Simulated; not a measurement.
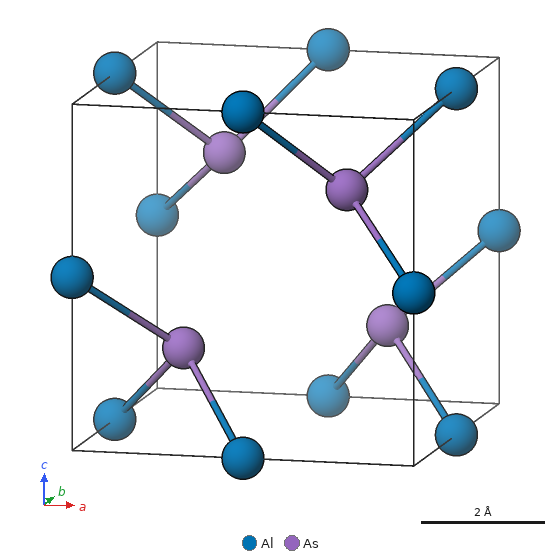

Drawn in the ball-and-stick manner and seen slightly off an axis. Thin lines show the supercell, with boundary atoms drawn in all their periodic places. The host is AlAs, in a cell of 8 sites, and the cell carries a charge of -2.

Name the defect and give its surroundings.

An aluminium vacancy. Around the empty site lie four As at about 2.4 Å.

Electronic-structure method: DFT PBE, scalar-relativistic, plane waves, PAW. Parameters: 420 eV cutoff, k-points on a 3×3×3 grid, Gaussian smearing of 0.01 eV, collinear spins.

Is there a net moment in the defective cell?

Yes, a net moment of 0.1 μB per cell in this solution, though bands are partly filled on the k-mesh, so it needn't be a moment of the defect.

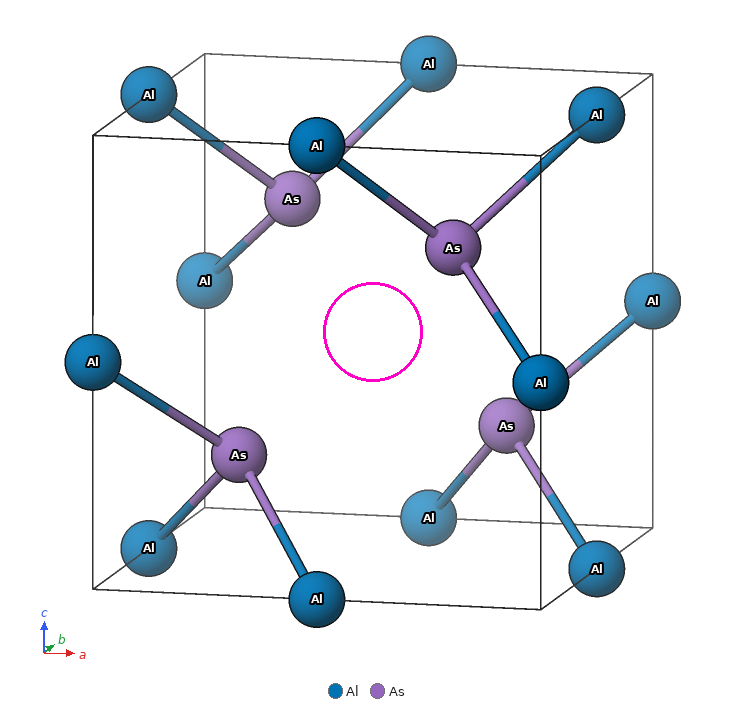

The same cell with a ring at the defect's site.

The atoms were relaxed in the host's cell with the program, DFT PBE, scalar-relativistic, plane waves, PAW.

Run time: the PBE relaxation behind this (7 atoms in its input) took 4.9 s on 4 threads of Arm Neoverse V2, with a peak memory of 0.49 GiB. Command: `dft run input.yaml --threads 4 --pin off --max-ram 8192MiB --backend cpu --events-out ev --progress --plain --runs-dir out`. The machine was shared, and the program was a development build.
